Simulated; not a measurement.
A series of calculations on KCNO

**1. Relaxation**

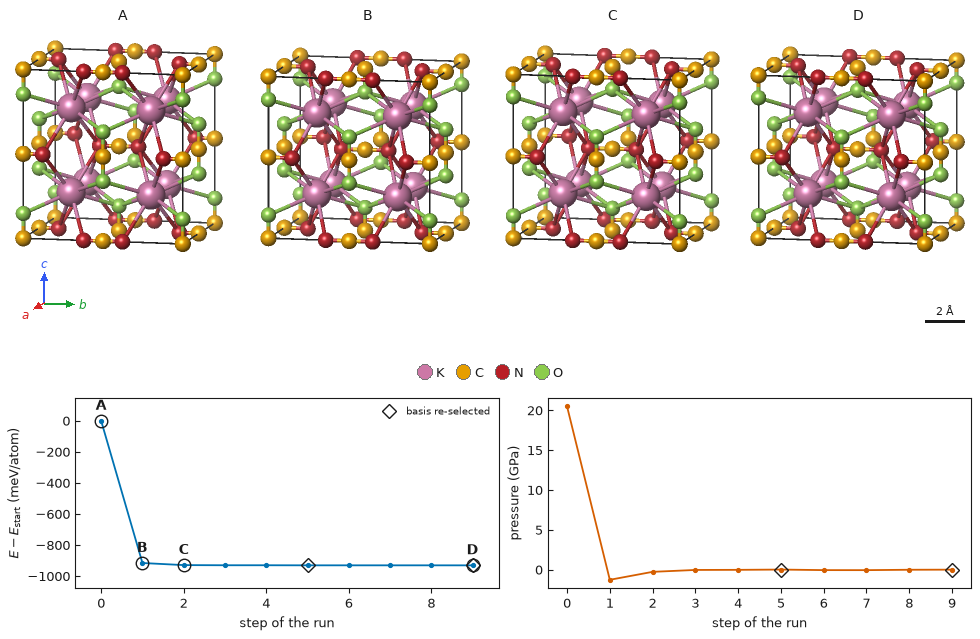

Frames of a relaxation of solid KCNO (set up in Fmmm), marked on the history of the run. The picture is a ball-and-stick view of the conventional cell (4 times the calculation's cell), seen slightly off an axis. Lengths and directions refer to the drawn axes.

Case: strained and moved within a subgroup, then relaxed.

Level of theory: DFT PBE, scalar-relativistic, plane waves, PAW. (plane-wave cutoff 420 eV; k-point mesh 6 × 6 × 6; occupations gaussian; smearing width 0.02 eV; no spin polarisation; cell and atoms relaxed; force threshold 0.02 eV/Å; at most 40 steps)

What happens along the run?

Answer. The energy falls by 930 meV per atom in 7 accepted moves (9 points after the start). The largest force component goes from 36 to 0.0038 eV/Å. Pressure: 20.51 GPa at the start and 0.02 GPa at the end. At 2 points the geometry stayed and the basis and grid were re-selected for the new cell (energy shift of 0.5 meV per atom at most each time). The largest moves relative to the cell, 0.18 Å, are those of N atoms. By element the largest moves are N 0.18 Å, O 0.07 Å. K and C stay in place. Cell: a 7.253 → 7.194 Å (−0.8 %), b 8.409 → 8.772 Å (+4.3 %), c 8.776 → 8.462 Å (−3.6 %). Volume −0.2 %. Among the contacts that change: C–N 1.023 → 1.248 Å, C–O 1.288 → 1.169 Å, K–N 3.044 → 2.933 Å, K–O 2.920 → 2.990 Å. Among the angles between lasting bonds that change: K–N–K 138.5° → 142.4°, K–O–K 76.8° → 74.0°, K–N–K 73.1° → 75.6°. The space group stays Fmmm (No. 69). Energy changes below include the shifts from bases selected anew. From step 0 to 1: N atoms move most (0.20 Å), volume −3.8 %, energy −915 meV per atom. From step 1 to 2: O atoms move most (0.05 Å), volume +4.8 %, energy −13.5 meV per atom. From step 2 to 9: volume −1.1 %, energy −1.6 meV per atom.

**2. Relaxation**

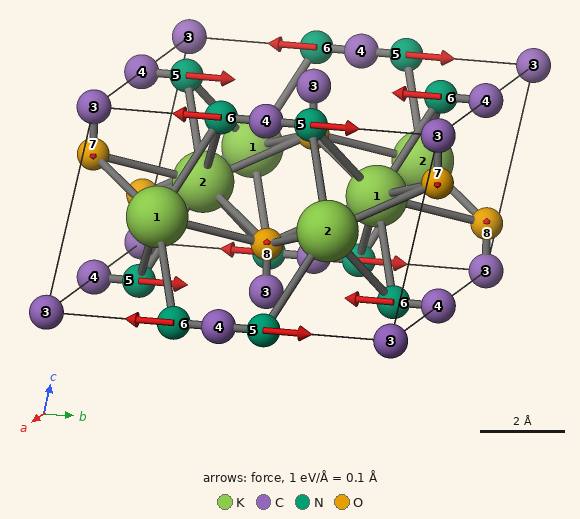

Starting geometry of solid KCNO (set up in C2/m) with the computed forces as red arrows. Style: ball-and-stick. Shown: the conventional cell (2 times the calculation's cell), slightly off an axis. Lengths and directions refer to the drawn axes.

Case: strained and moved within a subgroup, then relaxed.

Level of theory: DFT PBE, scalar-relativistic, plane waves, PAW.

Input file:
```yaml
crystal:
  lattice:
    - [0.0057157468, 4.2086805833, 4.3455135993]
    - [3.5684815505, 0.0047528295, 4.3455135993]
    - [3.5741972973, 4.2134334128, 0.0]
  atoms:
    - { symbol: K, position: [0.2474493164, 0.2474493164, 0.2525506836] }
    - { symbol: K, position: [0.7525506836, 0.7525506836, 0.7474493164] }
    - { symbol: C, position: [0.0, 0.0, 0.0] }
    - { symbol: C, position: [0.5, 0.5, 0.5] }
    - { symbol: "N", position: [0.3694625513, 0.3694625513, 0.6305374487] }
    - { symbol: "N", position: [0.6305374487, 0.6305374487, 0.3694625513] }
    - { symbol: O, position: [0.8548246097, 0.1451753903, 0.8707893784] }
    - { symbol: O, position: [0.1451753903, 0.8548246097, 0.1292106216] }
basis:
  ecutwfc: 420
kpoints:
  mp_grid: { grid: [6, 6, 6] }
hamiltonian:
  xc: pbe
scf:
  occupations: { method: gaussian, width: 0.02 }
output:
  forces: true
  stress: true
  eigenvalues: true
relax:
  adjacent_minimum: "off"
  f_tol: 0.02
  max_steps: 40
  cell: { stress_tol: 0.1 }
```

Run as
```bash
dft run input.yaml --threads 1 --pin off --max-ram 2560MiB --backend cpu --events-out ev --progress --plain --runs-dir out
```

> Is this structure relaxed? If not, where do the atoms go?

It isn't relaxed: the largest force vector, on N atoms, is 12.46 eV/Å. The atoms end up moving mostly along the starting forces (cosine between the two patterns 0.85). The largest moves relative to the cell, 0.099 Å, are those of N5 and N6. N6 goes along −b. By element the largest moves are N 0.099 Å, O 0.058 Å, K 0.021 Å. C stays in place. The volume changes by +2.2 %, with a 7.137 → 7.173 Å (+0.5 %), b 8.691 → 8.800 Å (+1.2 %), c 5.511 → 5.541 Å (+0.6 %). Among the contacts that change: C4–N5 1.135 → 1.248 Å, K1–O7 2.949 → 2.991 Å, K1–N5 2.959 → 2.933 Å, K1–K2 3.569 → 3.586 Å. Bond angles that change, for instance: K1–N5–K1 138.0° → 142.1°, K2–N5–K2 139.5° → 142.1°, K1–O7–K2 92.1° → 94.6°. The space group (tolerance 0.01 Å) goes from C2/m (No. 12) to Fmmm (No. 69). Over 5 accepted moves (7 points after the start) the energy falls by 1.272 eV per cell of the calculation. Largest force component: 12 eV/Å at the start, 0.0044 eV/Å at the end. Pressure: 12.74 GPa at the start and 0.03 GPa at the end. At 2 points the geometry stayed and the basis and grid were re-selected for the new cell (energy shift of 7.0 meV per cell of the calculation at most each time).

**3. A change**

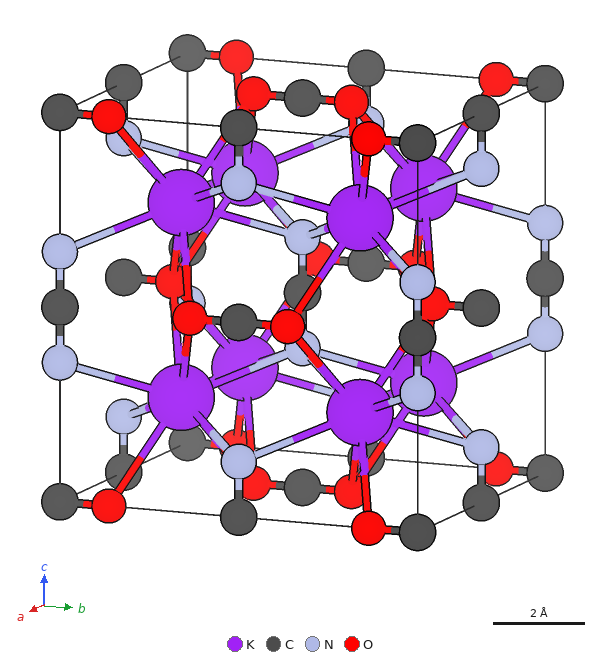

This is crystalline KCNO (set up in Fmmm) in its unrelaxed database cell. A ball-and-stick model of the conventional cell (4 times the calculation's cell), seen slightly off an axis. Lengths and directions refer to the drawn axes.

All numbers below come from an electronic-structure code, DFT PBE, scalar-relativistic, plane waves, PAW. (plane-wave cutoff 420 eV; k-point mesh 6 × 6 × 6; occupations gaussian; smearing width 0.02 eV; no spin polarisation)

The variant: The cell is strained by +4.0 % along a, −0.8 % along b, −7.4 % along c (volume −4.5 %) and atoms are displaced by up to 0.28 Å (root mean square over those that move 0.20 Å) relative to the cell: N5 0.28 Å along −c, O8 0.01 Å along +b. No relaxation follows.

Input file:
```yaml
crystal:
  lattice:
    - [0.0, 4.264204981, 4.064078993]
    - [3.7151402887, 0.0, 4.064078993]
    - [3.7151402887, 4.264204981, 0.0]
  atoms:
    - { symbol: K, position: [0.25, 0.25, 0.25] }
    - { symbol: K, position: [0.75, 0.75, 0.75] }
    - { symbol: C, position: [0.0, 0.0, 0.0] }
    - { symbol: C, position: [0.5, 0.5, 0.5] }
    - { symbol: "N", position: [0.3235641999, 0.3235641999, 0.6764358001] }
    - { symbol: "N", position: [0.6764358001, 0.6764358001, 0.3235641999] }
    - { symbol: O, position: [0.861909846, 0.138090154, 0.861909846] }
    - { symbol: O, position: [0.138090154, 0.861909846, 0.138090154] }
basis:
  ecutwfc: 420
kpoints:
  mp_grid: { grid: [6, 6, 6] }
hamiltonian:
  xc: pbe
scf:
  occupations: { method: gaussian, width: 0.02 }
output:
  forces: true
  stress: true
  eigenvalues: true
```

Launched with:
```bash
dft run input.yaml --threads 1 --pin off --max-ram 2560MiB --backend cpu --events-out ev --progress --plain --runs-dir out
```

> What is the effect?

The energy rises by 244 meV per atom. Pressure: −0.9 GPa before, −7.9 GPa after. The principal stresses (compression positive) are 0.9 GPa along a, −0.5 GPa along b, −24.1 GPa along c. The largest forces, 8.2 eV/Å, act on N5 and N6; on N5 it points along +c. The forces point straight back along the displacements (cosine −1.00). Near-neighbour distances before and after: C–N 1.249 → 1.434 Å, K–O 2.993 → 2.914 Å, K–N 2.950 → 2.890 Å. The space group stays Fmmm (No. 69).

Drawn alike, the variant:

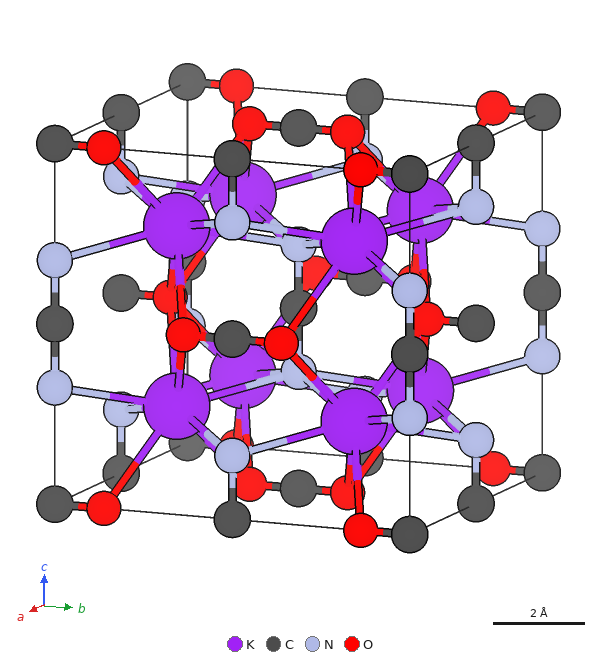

**4. Distortion**

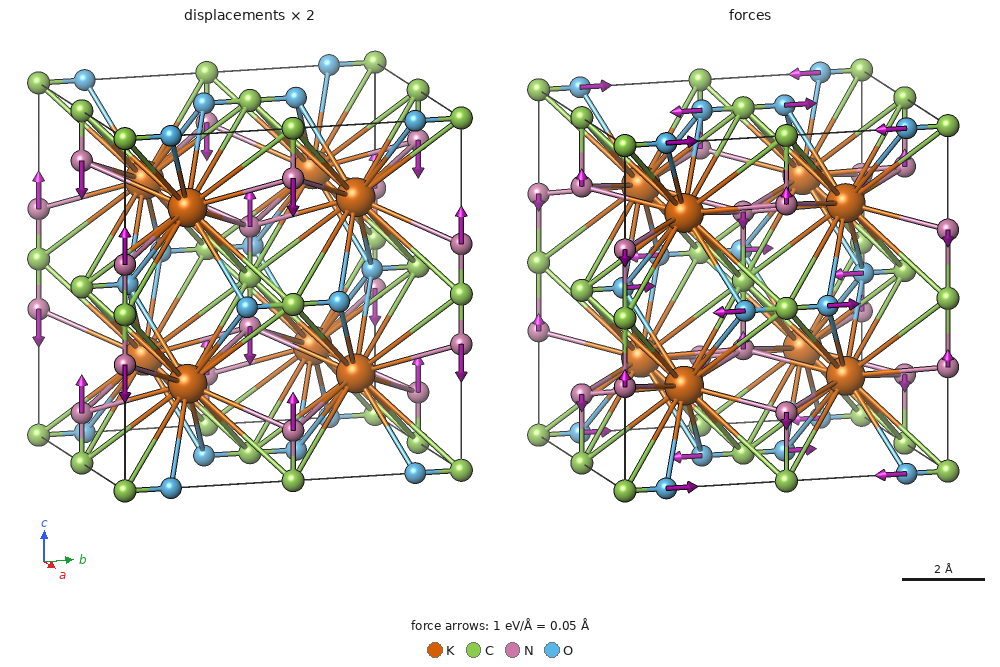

Left: solid KCNO (set up in Fmmm) in its unrelaxed database cell, with purple arrows for the displacements applied to it (without the part that the change of the cell carries along). Right: the displaced structure with the computed forces. Besides, the cell is strained by −2.0 % along c, −4.0 % along b, none along the third axis (volume −5.9 %). The picture is a ball-and-stick view of the conventional cell (4 times the calculation's cell), seen slightly off an axis. Lengths and directions refer to the drawn axes.

Computed with DFT PBE, scalar-relativistic, plane waves, PAW. (plane-wave cutoff 420 eV; k-point mesh 6 × 6 × 6; occupations gaussian; smearing width 0.02 eV; no spin polarisation)

**Where do the forces point?**

Atoms are displaced by up to 0.48 Å (root mean square over those that move 0.35 Å) relative to the cell. No relaxation follows. Energy change: +1063 meV per atom. The pressure goes from −0.9 to 7.1 GPa. The principal stresses (compression positive) are 49.9 GPa along b, 3.7 GPa along a, −32.5 GPa along c. The largest forces, 17 eV/Å, act on 2 O atoms of the calculation's cell. The forces point partly back along the displacements (cosine −0.60). Near-neighbour distances before and after: C–N 1.249 → 1.709 Å, K–N 2.950 → 2.765 Å, C–O 1.176 → 1.058 Å, C–K 3.553 → 3.475 Å. The space group stays Fmmm (No. 69).

Wall times with 8 atoms in the input: PBE single point (3 runs), 13 to 19 s each; PBE cell relaxation (2 runs), 2.3 to 2.4 min each. They ran on one thread of Arm Neoverse V1. Each time covers all that its run computed. The hosts were shared, and the program was a development build.
